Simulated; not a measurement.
**What a change does: single-point calculation on Ti**

System: Ti (P6₃/mmc, 2 atoms in the cell).
Method of run A: DFT PBE, scalar-relativistic, plane waves, PAW, no spin polarisation.

The structure derives from an entry of the Crystallography Open Database. Text and figures count atoms from 1; the logs count them from 0 in places.

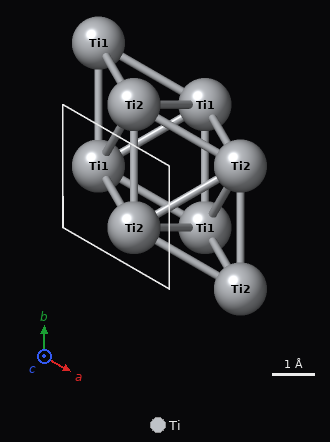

Fig. 1: The structure as given in the input (ball-and-stick view of the cell of the calculation, repeated 2 × 2 × 1, along the c axis; atoms are numbered from 1 in the order of the input). Near neighbours in the crystal (not all of them lie inside the picture): Ti has 12 Ti at 2.88 to 2.94 Å.

**Input, run A**
```yaml
crystal:
  lattice:
    - [2.9384580613, 0.0, 0.0]
    - [-1.4692290307, 2.5447793291, 0.0]
    - [0.0, 0.0, 4.6506340136]
  atoms:
    - { symbol: Ti, position: [0.3333333333, 0.6666666667, 0.25] }
    - { symbol: Ti, position: [0.6666666667, 0.3333333333, 0.75] }
basis:
  ecutwfc: 420
kpoints:
  mp_grid: { grid: [24, 24, 12] }
hamiltonian:
  xc: pbe
scf:
  occupations: { method: gaussian, width: 0.1 }
output:
  forces: true
  stress: true
  eigenvalues: true
```

Command:
```bash
dft run input.yaml --threads 1 --pin off --max-ram 2560MiB --backend cpu --events-out ev --progress --plain --runs-dir out
```

Hardware: 1 thread of AMD EPYC (Zen 5), 64 GiB of memory available, shared host.

**Output, shortened to warnings, some set-up lines, iterations and results (run A)**
```
Basis set: ecut = 420 eV, 687 PW (Γ), exchange–correlation on 40×40×64 points (8 copies of the dense FFT grid, shifted against one another)
Symmetry: 24 space group operations
k-points: 427 of 6912
Initial density: superposition of atomic densities (neutral atoms: chi_scale 0, normalization atom), corrected by the library's trained network
[...]
SCF iter   1: F=—  HF=-4999.339750 eV  |F-HF|=—  |Δ(HF+E_count)|=         —  Δρ=5.03e-3  dr2=4.20e-3  ethr=1.77e-3  ⟨swp⟩=3.6  Hψ=27433  notcnv=0
SCF iter   2: F=—  HF=-4999.338801 eV  |F-HF|=—  |Δ(HF+E_count)|=   9.49e-4  Δρ=2.53e-3  dr2=1.14e-3  ethr=1.75e-5  ⟨swp⟩=1.0  Hψ=10248  notcnv=0
SCF iter   3: F=—  HF=-4999.338930 eV  |F-HF|=—  |Δ(HF+E_count)|=   1.29e-4  Δρ=3.15e-4  dr2=1.37e-5  ethr=4.74e-6  ⟨swp⟩=2.4  Hψ=9987  notcnv=0
SCF iter   4: F=—  HF=-4999.338945 eV  |F-HF|=—  |Δ(HF+E_count)|=   1.47e-5  Δρ=7.65e-5  dr2=1.70e-6  ethr=5.70e-8  ⟨swp⟩=2.4  Hψ=11746  notcnv=0
SCF iter   5: F=-4999.338944 eV  HF=-4999.338944 eV  |F-HF|=1.44e-9  |Δ(HF+E_count)|=   5.26e-7  Δρ=1.06e-5  dr2=2.54e-8  ethr=7.09e-9  ⟨swp⟩=2.1  Hψ=10544  notcnv=0
SCF iter   6: F=-4999.338944 eV  HF=-4999.338944 eV  |F-HF|=2.46e-11  |Δ(HF+E_count)|=   5.91e-9  Δρ=7.12e-7  dr2=9.01e-11  ethr=1.06e-10  ⟨swp⟩=2.0  Hψ=20974  notcnv=0
SCF 1 converged in 6 iterations: F = -4999.338944 eV  dr2 = 9.01e-11
SCF converged after 6 iterations
Free energy (F): -4999.338944 eV
Harris-Foulkes:  -4999.338944 eV  (|F-HF|=2.46e-11)
Internal energy: -4999.329466 eV  (E = F + TS)
E sigma→0 (E₀):  -4999.334205 eV
Entropy (-TS):   -0.009479 eV (-4.739 meV/atom)
Fermi energy:    13.373243 eV
--- Per-component energies (eV) ---
  E_band       = -315.390211
  E_kinetic    = 544.654201
  E_local      = -1626.847664  (includes V_loc(G=0)·N_el)
  E_nonlocal   = 16.050883
  E_hartree    = 668.134333
  E_xc         = -194.926450
  E_vxc        = -243.861544  (∫ρ·V_xc dr)
  E_paw        = -2095.097905  (= ΣΔE_a)
  E_vpaw       = -341.654674  (= ΣTr[D̂ρ^β])
  E_aug_tail   = 0.000231  (compensation charges beyond the density's cutoff)
  E_ewald      = -2311.297095
  E_smearing   = -0.009479  (= −TS)
  E_closure    = 0.000000  (closes the sum)
  Σ components = -4999.338944   (vs F -4999.338944, Δ=0.00e0)
--- Forces (eV/Å), atoms counted from 1 ---
  atom   1  Ti    -0.00000000    -0.00000000     0.00000000
  atom   2  Ti     0.00000000     0.00000000     0.00000000
  max |Σ_I F_I| component: 5.55e-17 eV/Å
--- Stress (GPa, compression-positive) ---
        0.032561      -0.000000       0.000000
       -0.000000       0.032561       0.000000
        0.000000       0.000000      -0.016919
  P = ⅓ Tr σ = 0.0161 GPa (0.161 kbar)
```

The input of run B differs as follows (lines with − go, lines with + come):
```diff
-    - [2.9384580613, 0.0, 0.0]
-    - [-1.4692290307, 2.5447793291, 0.0]
-    - [0.0, 0.0, 4.6506340136]
+    - [2.967842642, 0.0, 0.0]
+    - [-1.483921321, 2.5702271224, 0.0]
+    - [0.0, 0.0, 4.6143684864]
+  algorithm: density_mixing
```

How does run B compare with run A?

With the same functional and potentials, run B lies 2.1 meV per atom higher. The pressure goes from 0.02 to −1.27 GPa. The volume per atom goes from 17.39 to 17.60 Å³. The number of SCF iterations is the same.

**Output, shortened to warnings, some set-up lines, iterations and results (run B)**
```
Basis set: ecut = 420 eV, 687 PW (Γ), exchange–correlation on 40×40×64 points (8 copies of the dense FFT grid, shifted against one another)
Symmetry: 24 space group operations
k-points: 427 of 6912
Initial density: superposition of atomic densities (neutral atoms: chi_scale 0, normalization atom), corrected by the library's trained network
[...]
SCF iter   1: F=—  HF=-4999.336127 eV  |F-HF|=—  |Δ(HF+E_count)|=         —  Δρ=5.39e-3  dr2=5.27e-3  ethr=1.77e-3  ⟨swp⟩=3.5  Hψ=27262  notcnv=0
SCF iter   2: F=—  HF=-4999.334808 eV  |F-HF|=—  |Δ(HF+E_count)|=   1.32e-3  Δρ=2.66e-3  dr2=1.41e-3  ethr=2.19e-5  ⟨swp⟩=1.0  Hψ=10248  notcnv=0
SCF iter   3: F=—  HF=-4999.334838 eV  |F-HF|=—  |Δ(HF+E_count)|=   3.05e-5  Δρ=3.28e-4  dr2=1.50e-5  ethr=5.88e-6  ⟨swp⟩=2.5  Hψ=10407  notcnv=0
SCF iter   4: F=—  HF=-4999.334839 eV  |F-HF|=—  |Δ(HF+E_count)|=   7.95e-7  Δρ=8.82e-5  dr2=2.28e-6  ethr=6.24e-8  ⟨swp⟩=2.1  Hψ=11425  notcnv=0
SCF iter   5: F=-4999.334838 eV  HF=-4999.334838 eV  |F-HF|=4.37e-9  |Δ(HF+E_count)|=   6.63e-7  Δρ=1.28e-5  dr2=3.27e-8  ethr=9.50e-9  ⟨swp⟩=2.3  Hψ=10870  notcnv=0
SCF iter   6: F=-4999.334838 eV  HF=-4999.334838 eV  |F-HF|=3.64e-11  |Δ(HF+E_count)|=   1.28e-8  Δρ=1.01e-6  dr2=2.32e-10  ethr=1.36e-10  ⟨swp⟩=2.1  Hψ=21023  notcnv=0
SCF 1 converged in 6 iterations: F = -4999.334838 eV  dr2 = 2.32e-10
SCF converged after 6 iterations
Free energy (F): -4999.334838 eV
Harris-Foulkes:  -4999.334838 eV  (|F-HF|=3.64e-11)
Internal energy: -4999.325242 eV  (E = F + TS)
E sigma→0 (E₀):  -4999.330040 eV
Entropy (-TS):   -0.009597 eV (-4.798 meV/atom)
Fermi energy:    13.189501 eV
--- Per-component energies (eV) ---
  E_band       = -320.316410
  E_kinetic    = 544.021448
  E_local      = -1640.869208  (includes V_loc(G=0)·N_el)
  E_nonlocal   = 16.016767
  E_hartree    = 672.803314
  E_xc         = -194.720706
  E_vxc        = -243.582230  (∫ρ·V_xc dr)
  E_paw        = -2095.008998  (= ΣΔE_a)
  E_vpaw       = -341.509407  (= ΣTr[D̂ρ^β])
  E_aug_tail   = 0.000254  (compensation charges beyond the density's cutoff)
  E_ewald      = -2301.568113
  E_smearing   = -0.009597  (= −TS)
  E_closure    = 0.000000  (closes the sum)
  Σ components = -4999.334838   (vs F -4999.334838, Δ=0.00e0)
--- Forces (eV/Å), atoms counted from 1 ---
  atom   1  Ti     0.00000000    -0.00000000    -0.00000000
  atom   2  Ti     0.00000000     0.00000000     0.00000000
  max |Σ_I F_I| component: 1.11e-16 eV/Å
--- Stress (GPa, compression-positive) ---
       -1.905617       0.000000       0.000000
       -0.000000      -1.905617       0.000000
        0.000000       0.000000       0.000057
  P = ⅓ Tr σ = -1.2704 GPa (-12.704 kbar)
```

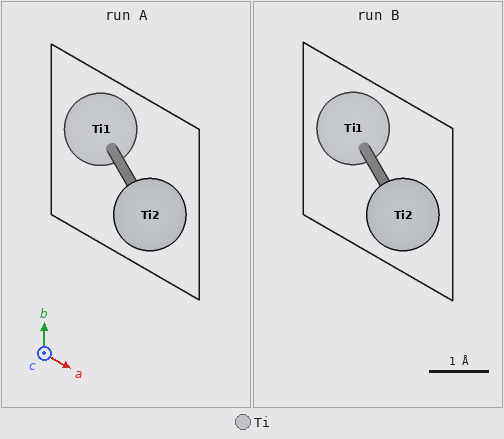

Fig. 2: The two input geometries at one scale (ball-and-stick view of the cell of the calculation, along the c axis). No atom moves by more than 0.005 Å relative to the cell. Cell: a = b 2.938 → 2.968 Å (+1.0 %), c 4.651 → 4.614 Å (−0.8 %). Volume +1.2 %. Among the contacts that change: Ti1–Ti1 2.938 → 2.968 Å, Ti1–Ti2 2.878 → 2.874 Å.

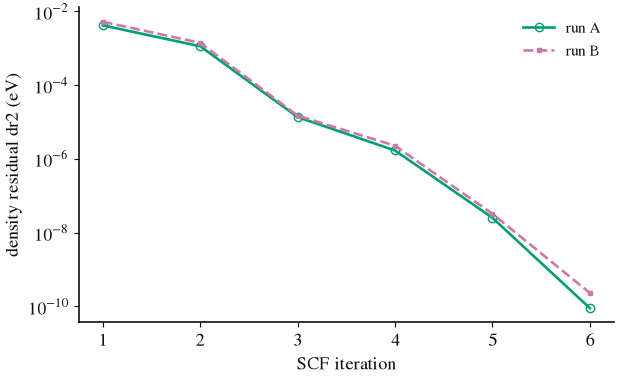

Fig. 3: Convergence of the two runs: density residual dr2 against the SCF iteration. Run A takes 6 iterations in all, and run B takes 6.

**The two runs side by side**

```csv
quantity,run A,run B
outcome,converged,converged
free energy per atom (eV),−2499.6695,−2499.6674
"energy per atom, smearing taken to zero (eV)",−2499.6671,−2499.6650
gap on the mesh (eV),0.00,0.00
pressure (GPa),0.02,−1.27
volume per atom (Å³),17.39,17.60
largest force (eV/Å),0.000,0.000
SCF iterations,6,6
irreducible k-points,427,427
plane waves at Γ,687,687
wall time (shared host),3.8 s,3.9 s
```
